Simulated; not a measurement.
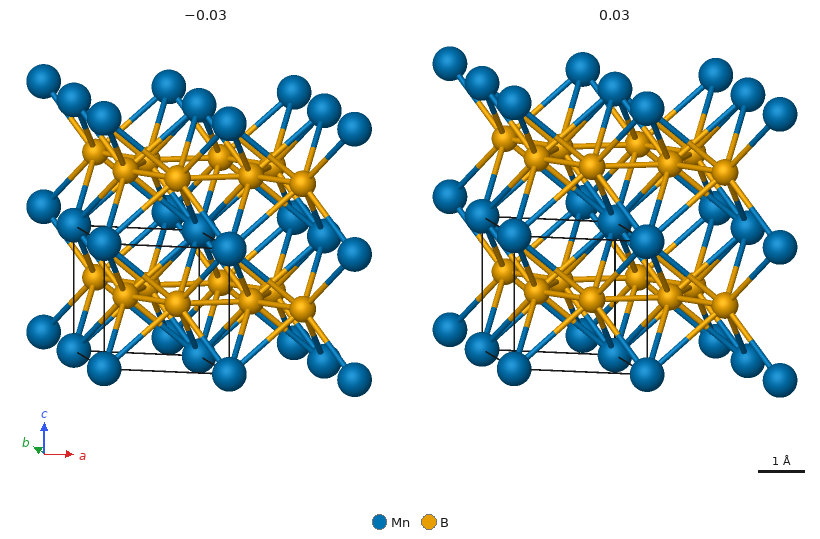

Crystalline MnB2 (set up in P6/mmm), under equal strain along all axes (cell held, atoms fixed by symmetry), with energies (extrapolated to zero smearing) counted from the relaxed crystal, which is the row at zero. The picture shows the first and the last member. A ball-and-stick model of the cell of the calculation, repeated 2 × 2 × 2 with one cell outlined, seen slightly off an axis.

Computed with an electronic-structure code: DFT PBEsol, scalar-relativistic, plane waves, PAW. (plane-wave cutoff 420 eV; k-point mesh 18 × 18 × 14; occupations gaussian; smearing width 0.1 eV; collinear spin)

```json
{"strain": "−0.03", "energy (meV/atom)": "59.45", "a (Å)": "2.881", "c (Å)": "2.791"}
{"strain": "−0.02", "energy (meV/atom)": "?", "a (Å)": "?", "c (Å)": "?"}
{"strain": "−0.01", "energy (meV/atom)": "6.27", "a (Å)": "2.940", "c (Å)": "2.849"}
{"strain": "0.0", "energy (meV/atom)": "0.00", "a (Å)": "2.970", "c (Å)": "2.878"}
{"strain": "0.01", "energy (meV/atom)": "5.88", "a (Å)": "3.000", "c (Å)": "2.907"}
{"strain": "0.02", "energy (meV/atom)": "22.81", "a (Å)": "3.029", "c (Å)": "2.935"}
{"strain": "0.03", "energy (meV/atom)": "49.63", "a (Å)": "3.059", "c (Å)": "2.964"}
```

Fill in the missing row.

A parabola through three neighbouring rows (−0.03, −0.01, 0.0) gives, with Lagrange weights, (0.3333)(59.45) + (1.0000)(6.27) + (−0.3333)(0.00) = 26.08 meV/atom. The calculation gives 25.71 meV/atom (a = 2.911 Å, c = 2.820 Å). The estimate is 0.37 meV/atom too high. From the first member to the last: B–Mn 2.171 → 2.306 Å, B–B 1.663 → 1.766 Å.

The whole series:

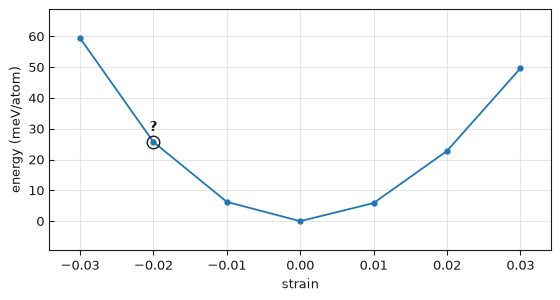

The cells carry a magnetic moment (1.5 to 1.8 μB per cell, summed over the sites, first to last member); only the order that this cell allows was tried.

Time and hardware: 7 of the runs behind this (PBEsol single point; inputs of 3 atoms) needed 11 to 42 s of wall time each (median 38 s), on one thread (processor not recorded). The program was a development build.
